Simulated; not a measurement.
# Hf$_{7}$SnO$_{16}$: geometry relaxation (part 1 of 3)

- system: Hf$_{7}$SnO$_{16}$ (defect cell, 24 atoms in the cell)
- method: DFT PBEsol, scalar-relativistic, plane waves, PAW, no spin polarisation

The structure derives from a Materials Project entry. It belongs to a series of runs on one base structure; here: Sn_Hf, charge +0, atoms relaxed at the host's cell. Figures and captions count atoms from 1; the log counts them from 0 in places.

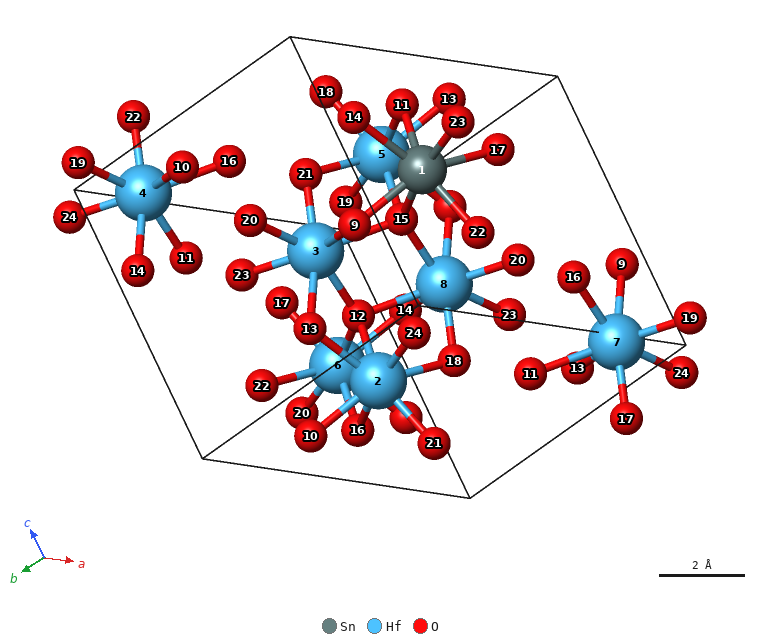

The structure as given in the input (ball-and-stick view of the cell of the calculation, seen at an oblique angle; bonded neighbours outside the cell are drawn too; atoms are numbered from 1 in the order of the input).

Input
```yaml
crystal:
  lattice:
    - [-4.2172844662, 0.0, -5.1949677708]
    - [5.0956762483, 5.1770571954, -0.0019235202]
    - [5.0956762483, -5.1770571954, -0.0019235202]
  atoms:
    - { symbol: Sn, position: [0.2918204177, 0.013006495, 0.555960659] }
    - { symbol: Hf, position: [0.2918204177, 0.513006495, 0.055960659] }
    - { symbol: Hf, position: [0.2081795823, 0.444039341, 0.486993505] }
    - { symbol: Hf, position: [0.2081795823, 0.944039341, 0.986993505] }
    - { symbol: Hf, position: [0.7081795823, 0.486993505, 0.944039341] }
    - { symbol: Hf, position: [0.7081795823, 0.986993505, 0.444039341] }
    - { symbol: Hf, position: [0.7918204177, 0.055960659, 0.013006495] }
    - { symbol: Hf, position: [0.7918204177, 0.555960659, 0.513006495] }
    - { symbol: O, position: [0.0200069734, 0.1044791359, 0.362662482] }
    - { symbol: O, position: [0.0200069734, 0.6044791359, 0.862662482] }
    - { symbol: O, position: [0.4799930266, 0.137337518, 0.8955208641] }
    - { symbol: O, position: [0.4799930266, 0.637337518, 0.3955208641] }
    - { symbol: O, position: [0.9799930266, 0.3955208641, 0.137337518] }
    - { symbol: O, position: [0.9799930266, 0.8955208641, 0.637337518] }
    - { symbol: O, position: [0.5200069734, 0.362662482, 0.6044791359] }
    - { symbol: O, position: [0.5200069734, 0.862662482, 0.1044791359] }
    - { symbol: O, position: [0.6591221479, 0.0338494335, 0.6965076059] }
    - { symbol: O, position: [0.6591221479, 0.5338494335, 0.1965076059] }
    - { symbol: O, position: [0.8408778521, 0.8034923941, 0.9661505665] }
    - { symbol: O, position: [0.8408778521, 0.3034923941, 0.4661505665] }
    - { symbol: O, position: [0.3408778521, 0.4661505665, 0.8034923941] }
    - { symbol: O, position: [0.3408778521, 0.9661505665, 0.3034923941] }
    - { symbol: O, position: [0.1591221479, 0.6965076059, 0.5338494335] }
    - { symbol: O, position: [0.1591221479, 0.1965076059, 0.0338494335] }
  host:
    lattice:
      - [5.0956762483, 0.0, -0.0019235202]
      - [0.0, 5.1770571954, 0.0]
      - [-0.8783917821, 0.0, 5.1968912911]
    atoms:
      - { symbol: Hf, position: [0.2771467363, 0.457045836, 0.7081795823] }
      - { symbol: Hf, position: [0.7228532637, 0.957045836, 0.7918204177] }
      - { symbol: Hf, position: [0.7228532637, 0.542954164, 0.2918204177] }
      - { symbol: Hf, position: [0.2771467363, 0.042954164, 0.2081795823] }
      - { symbol: O, position: [0.4471346445, 0.7418166539, 0.9799930266] }
      - { symbol: O, position: [0.5528653555, 0.2418166539, 0.5200069734] }
      - { symbol: O, position: [0.5528653555, 0.2581833461, 0.0200069734] }
      - { symbol: O, position: [0.4471346445, 0.7581833461, 0.4799930266] }
      - { symbol: O, position: [0.0712348915, 0.3373418277, 0.3408778521] }
      - { symbol: O, position: [0.9287651085, 0.8373418277, 0.1591221479] }
      - { symbol: O, position: [0.9287651085, 0.6626581723, 0.6591221479] }
      - { symbol: O, position: [0.0712348915, 0.1626581723, 0.8408778521] }
basis:
  ecutwfc: 420
  xc_grid: 2
kpoints:
  mp_grid: { grid: [2, 2, 2], shift: [0.5, 0.5, 0.5] }
hamiltonian:
  xc: pbesol
scf:
  occupations: { method: gaussian, width: 0.02 }
output:
  forces: true
  stress: false
  eigenvalues: true
  charged_corrections: { defect_position: [0.29182042, 0.01300649, 0.55596066] }
  write_density: true
  write_potential: true
  elf: true
  volumetric_format: npy
relax:
  adjacent_minimum: "off"
  f_tol: 0.03
  max_steps: 40
```

Machine: 8 threads of Arm Neoverse V1, 112 GiB of memory available, shared host.

Launched with:
```bash
dft run input.yaml --threads 8 --pin off --max-ram 16384MiB --backend cpu --events-out ev --progress --plain --runs-dir out
```

Log
```
Engine: dft, aarch64-unknown-linux-gnu
Pseudopotentials: kind: paw
Pseudopotential: Sn, paw, valence charge 14, recommended cutoff 420 eV (normal), Sn.paw
Pseudopotential: Hf, paw, valence charge 26, recommended cutoff 420 eV (normal), Hf.paw
Pseudopotential: O, paw, valence charge 6, recommended cutoff 420 eV (normal), O.paw
Functional definition: PBEsol
  exchange = pbesol_x
  correlation = pbesol_c
Crystal: 24 atoms, lattice volume = 274.177 Å³
Basis set: ecut = 420 eV, 5369 PW (Γ), exchange–correlation on 90×100×100 points (8 copies of the dense FFT grid, shifted against one another)
Bands: 176, of which v1, the nominal top of the filled ones, is band 146 counted from 1 (145 counted from 0)
Symmetry: 1 space group operations
Space group: P1 (ITA 1), of the structure as read, at distance tolerance 6.5e-5 Å
k-points: 4 of 8 (time reversal used)
Non-local potential: Sn, projectors of the file, l = 0: 2, l = 1: 2, l = 2: 2, l = 3: 2
Non-local potential: Hf, projectors of the file, l = 0: 3, l = 1: 2, l = 2: 2, l = 3: 3
Non-local potential: O, projectors of the file, l = 0: 2, l = 1: 2, l = 2: 1
PAW form: soft (Blöchl's): semilocal exchange-correlation on the pseudo side does not see the compensation charge
PAW frozen core: Sn, regenerated for the run's functional, and the local potential with it (the file was generated under x = pbe(κ = 0.804, μ = 0.2195149727645171), c = pbe(β = 0.06672455060314922))
PAW frozen core: Hf, regenerated for the run's functional, and the local potential with it (the file was generated under x = pbe(κ = 0.804, μ = 0.2195149727645171), c = pbe(β = 0.06672455060314922))
PAW frozen core: O, regenerated for the run's functional, and the local potential with it (the file was generated under x = pbe(κ = 0.804, μ = 0.2195149727645171), c = pbe(β = 0.06672455060314922))
PAW one-centre angular grid: Sn, 590 points (default); XC on 64 Gauss nodes
PAW one-centre angular grid: Hf, 590 points (default); XC on 64 Gauss nodes
PAW one-centre angular grid: O, 110 points (default); XC on 64 Gauss nodes
Initial density: superposition of atomic densities (neutral atoms: chi_scale 0, normalization atom), corrected by the library's trained network
Initial wavefunctions: pseudopotential atomic-orbital guess
Functional: x = pbesol(κ = 0.804, μ = 0.12345679012345678), c = pbesol(β = 0.046)
SCF iter   1: F=—  HF=-124148.248608 eV  |F-HF|=—  |Δ(HF+E_count)|=         —  Δρ=1.87e-2  dr2=7.92e-1  ethr=1.77e-3  ⟨swp⟩=6.0  Hψ=2158  notcnv=0  defer=81
preconditioner: auto → Resta (q_TF=auto, 2.757 Å⁻¹)  ε∞=5.3  [insulator: Δε(μ)=3.529 eV  Ē_g=18.080 eV  σ=0.020 eV  W_gap=1.00  n_scr=100 (ndim 8)  ℏωp=37.4 eV  f_vac=0.069  D(μ)=0.00/eV (n_scr^D=0)  ε∞_Penn≈5.3]
SCF iter   2: F=—  HF=-124148.045882 eV  |F-HF|=—  |Δ(HF+E_count)|=   2.03e-1  Δρ=2.96e-3  dr2=1.12e-2  ethr=2.71e-4  ⟨swp⟩=2.0  Hψ=1225  notcnv=0  defer=100
SCF iter   3: F=—  HF=-124148.046064 eV  |F-HF|=—  |Δ(HF+E_count)|=   1.81e-4  Δρ=1.53e-3  dr2=3.99e-3  ethr=3.84e-6  ⟨swp⟩=2.0  Hψ=1096  notcnv=0  defer=100
SCF iter   4: F=—  HF=-124148.046832 eV  |F-HF|=—  |Δ(HF+E_count)|=   7.68e-4  Δρ=6.53e-4  dr2=9.59e-4  ethr=1.37e-6  ⟨swp⟩=2.0  Hψ=1159  notcnv=0  defer=100
SCF iter   5: F=—  HF=-124148.046460 eV  |F-HF|=—  |Δ(HF+E_count)|=   3.72e-4  Δρ=1.70e-4  dr2=9.53e-5  ethr=3.29e-7  ⟨swp⟩=2.0  Hψ=1159  notcnv=0  defer=100
SCF iter   6: F=-124148.046479 eV  HF=-124148.046478 eV  |F-HF|=8.33e-7  |Δ(HF+E_count)|=   1.77e-5  Δρ=5.37e-5  dr2=9.34e-6  ethr=7.71e-9  ⟨swp⟩=16.8  Hψ=7363  notcnv=0
SCF 1 converged in 6 iterations: F = -124148.046479 eV  dr2 = 9.34e-6
  greatest PAW one-centre occupation: 0.999 electrons in one spin orbital (limit 2), on the Hf atom at site 2 (counted from 0), in its partial waves of l = 3
relax step   1: F+E_penalty+E_count = -124148.04647874 eV  Δ(F+E_penalty+E_count) = +0.000e0 eV  max|allowed force component| = 4.311e-1 eV/Å  Δτ_max = 0.0000 Å  (6 SCF iters, dr2 threshold 2.25e-5 eV, accepted)
Initial density: handed on by an earlier stage of this run
Initial wavefunctions: those handed on with the density
iter 1 solved again at ethr=6.01e-6 eV; its pass at ethr=3.10e-3 eV (dr2=1.76e-2 eV) is discarded
SCF iter   1: F=—  HF=-124148.070061 eV  |F-HF|=—  |Δ(HF+E_count)|=         —  Δρ=3.52e-3  dr2=1.72e-2  ethr=6.01e-6  ⟨swp⟩=2.0  Hψ=1900  notcnv=0  defer=100
preconditioner: auto → Resta (q_TF=auto, 2.757 Å⁻¹)  ε∞=5.3  [insulator: Δε(μ)=3.712 eV  Ē_g=18.135 eV  σ=0.020 eV  W_gap=1.00  n_scr=100 (ndim 8)  ℏωp=37.4 eV  f_vac=0.067  D(μ)=0.00/eV (n_scr^D=0)  ε∞_Penn≈5.3]
SCF iter   2: F=—  HF=-124148.065781 eV  |F-HF|=—  |Δ(HF+E_count)|=   4.28e-3  Δρ=1.74e-3  dr2=3.62e-3  ethr=5.89e-6  ⟨swp⟩=2.0  Hψ=1107  notcnv=0  defer=100
SCF iter   3: F=—  HF=-124148.064969 eV  |F-HF|=—  |Δ(HF+E_count)|=   8.12e-4  Δρ=5.39e-4  dr2=7.38e-4  ethr=1.24e-6  ⟨swp⟩=2.0  Hψ=1180  notcnv=0  defer=100
SCF iter   4: F=—  HF=-124148.064839 eV  |F-HF|=—  |Δ(HF+E_count)|=   1.30e-4  Δρ=1.60e-4  dr2=8.27e-5  ethr=2.53e-7  ⟨swp⟩=2.0  Hψ=1042  notcnv=0  defer=100
SCF iter   5: F=-124148.064820 eV  HF=-124148.064825 eV  |F-HF|=5.61e-6  |Δ(HF+E_count)|=   1.41e-5  Δρ=4.64e-5  dr2=7.30e-6  ethr=3.98e-9  ⟨swp⟩=14.8  Hψ=6770  notcnv=0
SCF 2 converged in 5 iterations: F = -124148.064820 eV  dr2 = 7.30e-6
relax step   2: F+E_penalty+E_count = -124148.06481957 eV  Δ(F+E_penalty+E_count) = -1.834e-2 eV  max|allowed force component| = 2.506e-1 eV/Å  Δτ_max = 0.0351 Å  (5 SCF iters, dr2 threshold 1.16e-5 eV, accepted)
SCF iter   1: F=—  HF=-124148.075260 eV  |F-HF|=—  |Δ(HF+E_count)|=         —  Δρ=1.10e-3  dr2=1.57e-3  ethr=8.03e-6  ⟨swp⟩=3.0  Hψ=1354  notcnv=0  defer=100
preconditioner: auto → Resta (q_TF=auto, 2.757 Å⁻¹)  ε∞=5.3  [insulator: Δε(μ)=3.712 eV  Ē_g=18.133 eV  σ=0.020 eV  W_gap=1.00  n_scr=100 (ndim 8)  ℏωp=37.4 eV  f_vac=0.068  D(μ)=0.00/eV (n_scr^D=0)  ε∞_Penn≈5.3]
SCF iter   2: F=—  HF=-124148.074958 eV  |F-HF|=—  |Δ(HF+E_count)|=   3.02e-4  Δρ=5.42e-4  dr2=3.67e-4  ethr=5.38e-7  ⟨swp⟩=2.0  Hψ=832  notcnv=0  defer=100
SCF iter   3: F=—  HF=-124148.074904 eV  |F-HF|=—  |Δ(HF+E_count)|=   5.34e-5  Δρ=1.79e-4  dr2=7.06e-5  ethr=1.26e-7  ⟨swp⟩=2.0  Hψ=1157  notcnv=0  defer=100
SCF iter   4: F=—  HF=-124148.074894 eV  |F-HF|=—  |Δ(HF+E_count)|=   1.08e-5  Δρ=5.25e-5  dr2=8.40e-6  ethr=2.42e-8  ⟨swp⟩=2.0  Hψ=1043  notcnv=0  defer=100
SCF iter   5: F=-124148.074892 eV  HF=-124148.074893 eV  |F-HF|=3.19e-7  |Δ(HF+E_count)|=   9.60e-7  Δρ=1.47e-5  dr2=7.11e-7  ethr=1.34e-9  ⟨swp⟩=14.8  Hψ=6829  notcnv=0
SCF 3 converged in 5 iterations: F = -124148.074892 eV  dr2 = 7.11e-7
relax step   3: F+E_penalty+E_count = -124148.07489237 eV  Δ(F+E_penalty+E_count) = -1.007e-2 eV  max|allowed force component| = 1.146e-1 eV/Å  Δτ_max = 0.0197 Å  (5 SCF iters, dr2 threshold 3.93e-6 eV, accepted)
SCF iter   1: F=—  HF=-124148.083050 eV  |F-HF|=—  |Δ(HF+E_count)|=         —  Δρ=2.46e-3  dr2=1.01e-2  ethr=2.01e-5  ⟨swp⟩=3.0  Hψ=1356  notcnv=0  defer=100
preconditioner: auto → Resta (q_TF=auto, 2.757 Å⁻¹)  ε∞=5.3  [insulator: Δε(μ)=3.717 eV  Ē_g=18.135 eV  σ=0.020 eV  W_gap=1.00  n_scr=100 (ndim 8)  ℏωp=37.4 eV  f_vac=0.068  D(μ)=0.00/eV (n_scr^D=0)  ε∞_Penn≈5.3]
SCF iter   2: F=—  HF=-124148.080990 eV  |F-HF|=—  |Δ(HF+E_count)|=   2.06e-3  Δρ=1.21e-3  dr2=2.01e-3  ethr=3.45e-6  ⟨swp⟩=2.0  Hψ=1296  notcnv=0  defer=100
SCF iter   3: F=—  HF=-124148.080634 eV  |F-HF|=—  |Δ(HF+E_count)|=   3.56e-4  Δρ=4.36e-4  dr2=4.54e-4  ethr=6.87e-7  ⟨swp⟩=2.0  Hψ=1174  notcnv=0  defer=100
SCF iter   4: F=—  HF=-124148.080561 eV  |F-HF|=—  |Δ(HF+E_count)|=   7.28e-5  Δρ=1.09e-4  dr2=3.03e-5  ethr=1.55e-7  ⟨swp⟩=2.0  Hψ=1043  notcnv=0  defer=100
SCF iter   5: F=—  HF=-124148.080559 eV  |F-HF|=—  |Δ(HF+E_count)|=   1.84e-6  Δρ=3.91e-5  dr2=3.56e-6  ethr=1.04e-8  ⟨swp⟩=2.0  Hψ=1040  notcnv=0  defer=100
SCF iter   6: F=-124148.080559 eV  HF=-124148.080559 eV  |F-HF|=5.74e-7  |Δ(HF+E_count)|=   9.85e-8  Δρ=2.00e-5  dr2=9.71e-7  ethr=9.40e-10  ⟨swp⟩=16.0  Hψ=6997  notcnv=0
SCF 4 converged in 6 iterations: F = -124148.080559 eV  dr2 = 9.71e-7
relax step   4: F+E_penalty+E_count = -124148.08055868 eV  Δ(F+E_penalty+E_count) = -5.666e-3 eV  max|allowed force component| = 3.734e-2 eV/Å  Δτ_max = 0.0316 Å  (6 SCF iters, dr2 threshold 2.74e-6 eV, accepted)
SCF iter   1: F=—  HF=-124148.080987 eV  |F-HF|=—  |Δ(HF+E_count)|=         —  Δρ=5.93e-4  dr2=4.30e-4  ethr=3.50e-6  ⟨swp⟩=2.0  Hψ=1312  notcnv=0  defer=100
preconditioner: auto → Resta (q_TF=auto, 2.757 Å⁻¹)  ε∞=5.3  [insulator: Δε(μ)=3.715 eV  Ē_g=18.135 eV  σ=0.020 eV  W_gap=1.00  n_scr=100 (ndim 8)  ℏωp=37.4 eV  f_vac=0.067  D(μ)=0.00/eV (n_scr^D=0)  ε∞_Penn≈5.3]
SCF iter   2: F=—  HF=-124148.080924 eV  |F-HF|=—  |Δ(HF+E_count)|=   6.32e-5  Δρ=3.02e-4  dr2=1.15e-4  ethr=1.47e-7  ⟨swp⟩=1.0  Hψ=812  notcnv=0  defer=100
SCF iter   3: F=—  HF=-124148.080910 eV  |F-HF|=—  |Δ(HF+E_count)|=   1.40e-5  Δρ=9.16e-5  dr2=1.85e-5  ethr=3.93e-8  ⟨swp⟩=2.0  Hψ=1157  notcnv=0  defer=100
SCF iter   4: F=—  HF=-124148.080934 eV  |F-HF|=—  |Δ(HF+E_count)|=   2.35e-5  Δρ=2.66e-5  dr2=2.04e-6  ethr=6.33e-9  ⟨swp⟩=2.0  Hψ=1056  notcnv=0  defer=100
SCF iter   5: F=—  HF=-124148.080934 eV  |F-HF|=—  |Δ(HF+E_count)|=   7.54e-9  Δρ=8.61e-6  dr2=2.07e-7  ethr=7.00e-10  ⟨swp⟩=2.0  Hψ=1007  notcnv=0  defer=100
SCF iter   6: F=-124148.080934 eV  HF=-124148.080934 eV  |F-HF|=3.15e-8  |Δ(HF+E_count)|=   1.07e-8  Δρ=4.39e-6  dr2=4.59e-8  ethr=3.42e-11  ⟨swp⟩=14.0  Hψ=5542  notcnv=0
SCF 5 converged in 6 iterations: F = -124148.080934 eV  dr2 = 4.59e-8
relax step   5: F+E_penalty+E_count = -124148.08093361 eV  Δ(F+E_penalty+E_count) = -3.749e-4 eV  max|allowed force component| = 9.421e-3 eV/Å  Δτ_max = 0.0107 Å  (6 SCF iters, accepted)
```

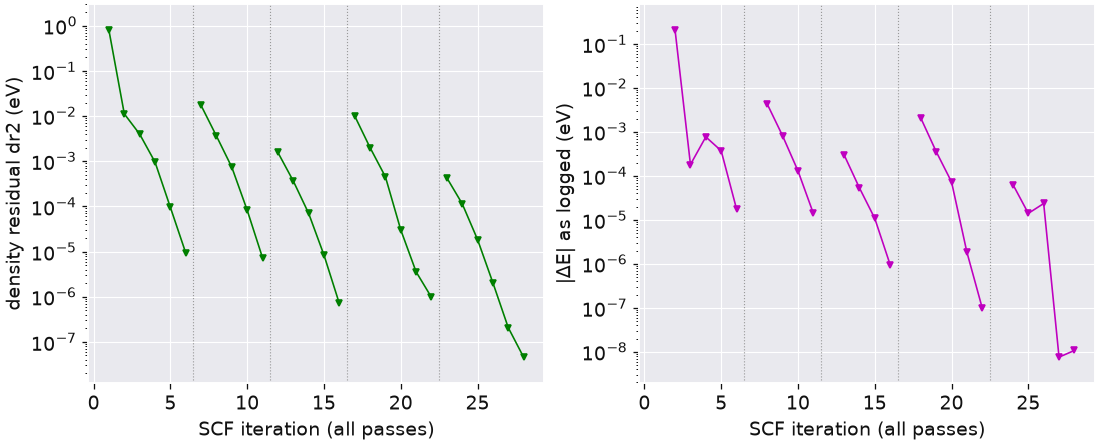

Convergence of the self-consistent field: density residual dr2 and size of the energy change against the SCF iteration. The dotted lines part the SCF passes of the relaxation: geometry steps, rejected trials and re-solves on a re-selected basis. The 5 passes take 5 to 6 iterations each, 28 in all.

Run time: the PBEsol relaxation behind this (24 atoms in its input) needed 34 s of wall time on 8 threads of Arm Neoverse V1. The machine was shared, and the program was a development build.
